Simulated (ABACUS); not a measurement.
# W2C (P-3m1) in ABACUS: convergence with scf thr

Aim: find how far scf thr must go before the results for W2C settle, at PBEsol. This setting moves, with any that are tied to it; all else stays.

All numbers are computed with ABACUS 3.10.1; they aren't measurements. Logs are shortened: lines on timing, memory, paths and dates and some standing lists are left out, and cuts for length are marked.

### 1 The structure

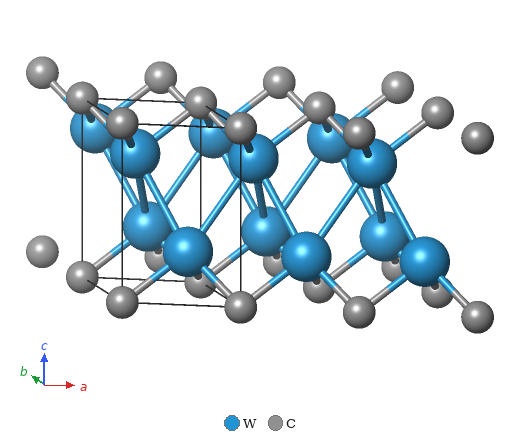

The structure, seen slightly off an axis (tungsten blue, carbon grey).

The cell comes from a database or a generator and needn't be the stable form of this composition.

### 2 With scf thr 0.01

INPUT reads:

```
INPUT_PARAMETERS
suffix              W2C
calculation         scf
basis_type          pw
pseudo_dir          ./
symmetry            1
dft_functional      pbesol
ecutwfc             40
pseudo_rcut         10
nspin               1
nbands              20
ks_solver           dav
smearing_method     gauss
smearing_sigma      0.00734986
scf_thr             0.01
scf_nmax            100
mixing_type         broyden
mixing_beta         0.7
cal_force           1
cal_stress          1
ecutrho             320
kpar                4
```

STRU reads:

```
ATOMIC_SPECIES
W 183.8400 w_pbesol_v1.2.uspp.F.UPF
C 12.0110 c_pbesol_v1.2.uspp.F.UPF

LATTICE_CONSTANT
1.8897261246

LATTICE_VECTORS
3.0700456420 0.0000000000 0.0000000000
-1.5350228210 2.6587375167 0.0000000000
0.0000000000 0.0000000000 4.6784280000

ATOMIC_POSITIONS
Direct

W
0.0
2
0.6666666667 0.3333333333 0.2536690000 1 1 1
0.3333333333 0.6666666667 0.7463310000 1 1 1

C
0.0
1
0.0000000000 0.0000000000 0.0000000000 1 1 1
```

KPT reads:

```
K_POINTS
0
Gamma
8 8 5 0 0 0
```

Potentials or basis: GBRV ultrasoft 1.5 PBEsol, plane waves.

On the command line:

```bash
OMP_NUM_THREADS=1 mpirun -np 4 abacus > log
```

running log:

```text
ABACUS v3.10.1

               Atomic-orbital Based Ab-initio Computation at UStc

 ------------------------------------------------------------------------------------

 READING GENERAL INFORMATION
                           global_out_dir = OUT.W2C/
                           global_in_card = INPUT
                               pseudo_dir = ./
                              orbital_dir =
                                    DSIZE = 4
                                    GSIZE = 1

 READING UNITCELL INFORMATION
                                    ntype = 2
                  lattice constant (Bohr) = 1.88973
              lattice constant (Angstrom) = 1

 READING ATOM TYPE 1
                               atom label = W
                      L=0, number of zeta = 1
                      L=1, number of zeta = 1
                      L=2, number of zeta = 1
             number of atom for this type = 2

 READING ATOM TYPE 2
                               atom label = C
                      L=0, number of zeta = 1
                      L=1, number of zeta = 1
                      L=2, number of zeta = 1
             number of atom for this type = 1

                        TOTAL ATOM NUMBER = 3
DIRECT COORDINATES
    atom                   x                   y                   z     mag                  vx                  vy                  vz
taud_W1            0.6666666667        0.3333333333        0.2536690000  0.0000        0.0000000000        0.0000000000        0.0000000000
taud_W2            0.3333333333        0.6666666667        0.7463310000  0.0000        0.0000000000        0.0000000000        0.0000000000
taud_C1            0.0000000000        0.0000000000        0.0000000000  0.0000        0.0000000000        0.0000000000        0.0000000000

                          Volume (Bohr^3) = 257.701
                             Volume (A^3) = 38.1874

 Lattice vectors: (Cartesian coordinate: in unit of a_0)
             +3.07005                  +0                  +0
             -1.53502            +2.65874                  +0
                   +0                  +0            +4.67843
 Reciprocal vectors: (Cartesian coordinate: in unit of 2 pi/a_0)
            +0.325728           +0.188059                  -0
                   -0           +0.376118                  -0
                   +0                  -0           +0.213747
 The esolver type has been set to : ksdft_pw

                PAO radial cut off (Bohr) = 10

 Read in pseudopotential file is w_pbesol_v1.2.uspp.F.UPF
                     pseudopotential type = US
          exchange-correlation functional = PBEsol
                 nonlocal core correction = 1
                        valence electrons = 14
                                     lmax = 3
                           number of zeta = 5
                     number of projectors = 8
                           L of projector = 0
                           L of projector = 0
                           L of projector = 0
                           L of projector = 1
                           L of projector = 1
                           L of projector = 2
                           L of projector = 2
                           L of projector = 3
[... 200 lines left out ...]

 SETUP NONLOCAL PSEUDOPOTENTIALS IN PLANE WAVE BASIS
 W non-local projectors:
 projector 1 L=0
 projector 2 L=0
 projector 3 L=0
 projector 4 L=1
 projector 5 L=1
 projector 6 L=2
 projector 7 L=2
 projector 8 L=3
 C non-local projectors:
 projector 1 L=0
 projector 2 L=0
 projector 3 L=1
 projector 4 L=1
      TOTAL NUMBER OF NONLOCAL PROJECTORS = 60

 Init Non-Local PseudoPotential table :
 Init Non-Local-Pseudopotential done.

                                     npwx = 1108

 Make real space PAO into reciprocal space.
       max mesh points in Pseudopotential = 745
     dq(describe PAO in reciprocal space) = 0.01
                                    max q = 763

 number of pseudo atomic orbitals for W is 5
WARNING: norm of atomic wavefunction # 3 of atomic type W is 0.999989, renormalized
WARNING: norm of atomic wavefunction # 4 of atomic type W is 0.999943, renormalized
WARNING: norm of atomic wavefunction # 5 of atomic type W is 0.99333, renormalized

 number of pseudo atomic orbitals for C is 2
WARNING: norm of atomic wavefunction # 2 of atomic type C is 0.99999, renormalized

 -------------------------------------------
 SELF-CONSISTENT
 -------------------------------------------
                                 init_chg = atomic

 PW ALGORITHM --------------- ION=   1  ELEC=   1--------------------------------

 Density error is 0.58154315922
                          Error Threshold = 0.01
----------------------------------------------------------
     Energy           Rydberg                 eV
----------------------------------------------------------
 E_KohnSham     -329.3004460499      -4480.3624202200
 E_Harris       -332.6588951386      -4526.0564642694
 E_Fermi        1.5969860375         21.7281097359
----------------------------------------------------------
[... 15 lines left out ...]
 Density error is 0.00486279194433
                          Error Threshold = 0.00181732237256
----------------------------------------------------------
     Energy           Rydberg                 eV
----------------------------------------------------------
 E_KohnSham     -329.5526016294      -4483.7931728837
 E_KS(sigma->0) -329.5523049239      -4483.7891359987
 E_Harris       -329.4773306161      -4482.7690582082
 E_band         -12.8757907583       -175.1841205681
 E_one_elec     -32.7354006826       -445.3879755962
 E_Hartree      35.2766986630        479.9641084463
 E_xc           -85.6623617153       -1165.4962234656
 E_Ewald        -246.4309444836      -3352.8650084983
 E_entropy(-TS) -0.0005934109        -0.0080737699
 E_descf        0.0000000000         0.0000000000
 E_exx          0.0000000000         0.0000000000
 E_Fermi        1.5612311379         21.2416393701
----------------------------------------------------------

 charge density convergence is achieved
 final etot is -4483.7931729 eV
 EFERMI = 21.24163937 eV

 STATE ENERGY(eV) AND OCCUPATIONS    NSPIN == 1
 1/10 kpoint (Cartesian) = 0.0000 0.0000 0.0000 (1103 pws)
       1       -53.5509     0.00625000
       2       -53.4753     0.00625000
       3       -18.2011     0.00625000
       4       -17.6099     0.00625000
       5       -17.6099     0.00625000
       6       -17.4739     0.00625000
[... 122 lines left out ...]
      19        22.9760        0.00000
      20        23.7933        0.00000

[... levels at 4 further k points ...]

------------------------------------------------------------------------------------------
 TOTAL-FORCE (eV/Angstrom)
------------------------------------------------------------------------------------------
                        W1         0.0000000000         0.0000000000         8.0620696609
                        W2         0.0000000000         0.0000000000        -8.0620696609
                        C1         0.0000000000         0.0000000000         0.0000000000
------------------------------------------------------------------------------------------

----------------------------------------------------------------
 TOTAL-STRESS (KBAR)
----------------------------------------------------------------
      -105.1010574327         0.0000000000        -0.0000000000
         0.0000000000      -105.1010574366         0.0000000000
         0.0000000000        -0.0000000000       -86.7567286094
----------------------------------------------------------------
 TOTAL-PRESSURE: -98.986281 KBAR

 --------------------------------------------
 !FINAL_ETOT_IS -4483.7931728836720140 eV
 --------------------------------------------
```

Run time: 16 s. Hardware: 4 MPI ranks of Intel Xeon Platinum 8375C at 2.90GHz (Ice Lake), shared host; peak memory 0.96 GiB.

What came out:

| Quantity | Value |
| --- | --- |
| Free energy | -4483.7932 eV |
| Pressure | -9.9 GPa |
| Largest force | 8.062 eV/Å |
| Band gap on the k mesh | none (metal or under the smearing width) |

### 3 With scf thr 0.001

INPUT, as its differences from that of step 2:

```diff
@@ -14,3 +14,3 @@
 smearing_sigma      0.00734986
-scf_thr             0.01
+scf_thr             0.001
 scf_nmax            100
```

STRU is that of step 2.

KPT is that of step 2.

Potentials or basis: GBRV ultrasoft 1.5 PBEsol, plane waves.

On the command line:

```bash
OMP_NUM_THREADS=1 mpirun -np 4 abacus > log
```

It took 20 s on 4 MPI ranks of Intel Xeon Platinum 8375C at 2.90GHz (Ice Lake), shared host; peak memory 0.96 GiB.

Results:

```
Free energy            : -4483.8370 eV
Pressure               : -13.6 GPa
Largest force          : 1.318 eV/Å
Band gap on the k mesh : none (metal or under the smearing width)
```

### 4 With scf thr 0.0001

INPUT, as its differences from that of step 3:

```diff
@@ -14,3 +14,3 @@
 smearing_sigma      0.00734986
-scf_thr             0.001
+scf_thr             0.0001
 scf_nmax            100
```

STRU is that of step 3.

KPT is that of step 3.

On the command line:

```bash
OMP_NUM_THREADS=1 mpirun -np 4 abacus > log
```

Wall time 21 s (4 MPI ranks of Intel Xeon Platinum 8375C at 2.90GHz (Ice Lake), shared host); peak memory 0.96 GiB.

Results:

* Free energy: -4483.8381 eV
* Pressure: -12.2 GPa
* Largest force: 0.230 eV/Å
* Band gap on the k mesh: none (metal or under the smearing width)

### 5 With scf thr 1e-05

INPUT, as its differences from that of step 4:

```diff
@@ -14,3 +14,3 @@
 smearing_sigma      0.00734986
-scf_thr             0.0001
+scf_thr             1e-05
 scf_nmax            100
```

STRU is that of step 4.

KPT is that of step 4.

On the command line:

```bash
OMP_NUM_THREADS=1 mpirun -np 4 abacus > log
```

Run time: 21 s. Hardware: 4 MPI ranks of Intel Xeon Platinum 8375C at 2.90GHz (Ice Lake), shared host; peak memory 0.96 GiB.

Results:

* Free energy: -4483.8381 eV
* Pressure: -12.2 GPa
* Largest force: 0.230 eV/Å
* Band gap on the k mesh: none (metal or under the smearing width)

### 6 With scf thr 1e-06

INPUT, as its differences from that of step 5:

```diff
@@ -14,3 +14,3 @@
 smearing_sigma      0.00734986
-scf_thr             1e-05
+scf_thr             1e-06
 scf_nmax            100
```

STRU is that of step 5.

KPT is that of step 5.

Potentials or basis: GBRV ultrasoft 1.5 PBEsol, plane waves.

On the command line:

```bash
OMP_NUM_THREADS=1 mpirun -np 4 abacus > log
```

Run time: 24 s. Hardware: 4 MPI ranks of Intel Xeon Platinum 8375C at 2.90GHz (Ice Lake), shared host; peak memory 0.96 GiB.

It converged, with:

- Free energy: -4483.8381 eV
- Pressure: -12.6 GPa
- Largest force: 0.146 eV/Å
- Band gap on the k mesh: none (metal or under the smearing width)

### 7 With scf thr 1e-07

INPUT, as its differences from that of step 6:

```diff
@@ -14,3 +14,3 @@
 smearing_sigma      0.00734986
-scf_thr             1e-06
+scf_thr             1e-07
 scf_nmax            100
```

STRU is that of step 6.

KPT is that of step 6.

On the command line:

```bash
OMP_NUM_THREADS=1 mpirun -np 4 abacus > log
```

It took 30 s on 4 MPI ranks of Intel Xeon Platinum 8375C at 2.90GHz (Ice Lake), shared host; peak memory 0.92 GiB.

The run converged. Its results:

```yaml
Free_energy: -4483.8381 eV
Pressure: -12.6 GPa
Largest_force: 0.188 eV/Å
Band_gap_on_the_k_mesh: none (metal or under the smearing width)
```

### 8 With scf thr 1e-08

INPUT, as its differences from that of step 7:

```diff
@@ -14,3 +14,3 @@
 smearing_sigma      0.00734986
-scf_thr             1e-07
+scf_thr             1e-08
 scf_nmax            100
```

STRU is that of step 7.

KPT is that of step 7.

On the command line:

```bash
OMP_NUM_THREADS=1 mpirun -np 4 abacus > log
```

It took 27 s on 4 MPI ranks of Intel Xeon Platinum 8375C at 2.90GHz (Ice Lake), shared host; peak memory 0.96 GiB.

The run converged. Its results:

* Free energy: -4483.8381 eV
* Pressure: -12.6 GPa
* Largest force: 0.188 eV/Å
* Band gap on the k mesh: none (metal or under the smearing width)

### 9 With scf thr 1e-10

INPUT, as its differences from that of step 8:

```diff
@@ -14,3 +14,3 @@
 smearing_sigma      0.00734986
-scf_thr             1e-08
+scf_thr             1e-10
 scf_nmax            100
```

STRU is that of step 8.

KPT is that of step 8.

Potentials or basis: GBRV ultrasoft 1.5 PBEsol, plane waves.

On the command line:

```bash
OMP_NUM_THREADS=1 mpirun -np 4 abacus > log
```

Wall time 36 s (4 MPI ranks of Intel Xeon Platinum 8375C at 2.90GHz (Ice Lake), shared host); peak memory 0.96 GiB.

The run converged. Its results:

* Free energy: -4483.8381 eV
* Pressure: -12.6 GPa
* Largest force: 0.186 eV/Å
* Band gap on the k mesh: none (metal or under the smearing width)

### 10 Result

```csv
scf thr,"energy less the tightest run, at zero smearing (meV/atom)",pressure (GPa),largest force (eV/Å),SCF cycles,CPU time (s)
0.01,15.10,-9.90,8.062,3,63
0.001,0.36,-13.64,1.318,4,78
0.0001,0.01,-12.24,0.230,5,82
1e-05,0.01,-12.24,0.230,5,84
1e-06,0.00,-12.62,0.146,6,97
1e-07,0.00,-12.58,0.188,7,120
1e-08,0.00,-12.58,0.188,7,110
1e-10,0.00,-12.58,0.186,9,140
```

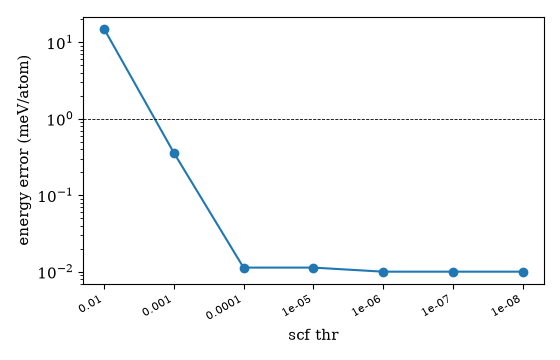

Size of the energy error against the tightest run, which is left out; errors under 0.01 meV/atom are drawn at 0.01, and the dashed line marks 1 meV/atom.

Against the tightest run, the energy stays within 1 meV/atom from 0.001 on; the pressure stays within 0.1 GPa from 1e-06 on; the largest force stays within 0.005 eV/Å from 1e-07 on. The tightest run that finished is the yardstick and may itself not be fully converged.

Caveats: there are fewer bands than atomic start orbitals, so a level may be missed at k points of high symmetry.
